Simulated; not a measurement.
KAsF6, space group R-3:H (No. 148), a = 7.348 Å, b = 7.348 Å, c = 7.274 Å, α = 90.00°, β = 90.00°, γ = 120.00°

```csv
site,Wyckoff,x,y,z
K,3b,0.0000,0.0000,0.5000
As,3a,0.0000,0.0000,0.0000
F,18f,0.7959,0.5498,0.4714
```

Source: a calculation's input that goes back to an entry of the Crystallography Open Database (an earlier step may have relaxed or displaced it).

Question: Describe the coordination of As.

Answer: AsF6: an essentially ideal octahedron (coordination number 6, S = 0.01; next best trigonal prism, S = 16.4). Bonds: 6 × As–F 1.71 Å. The next neighbour, not counted, lies at 3.64 Å.

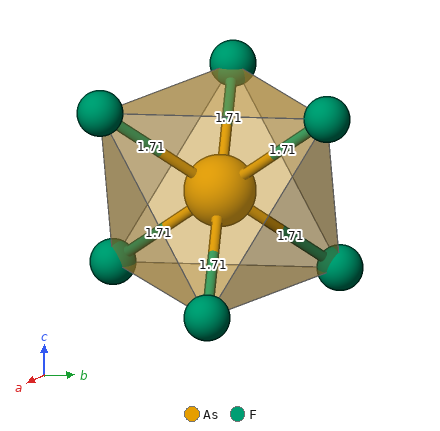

The polyhedron about As. Shape measures S are computed against regular polyhedra or, for capped shapes, the nearer of the equal-edge and equal-bond forms.

The PBE single point behind this (16 atoms in its input) took 3.9 s (wall time) on 4 threads of Arm Neoverse N1, with a peak memory of 0.66 GiB. The host was shared, so the time is rough. The program was a development build.
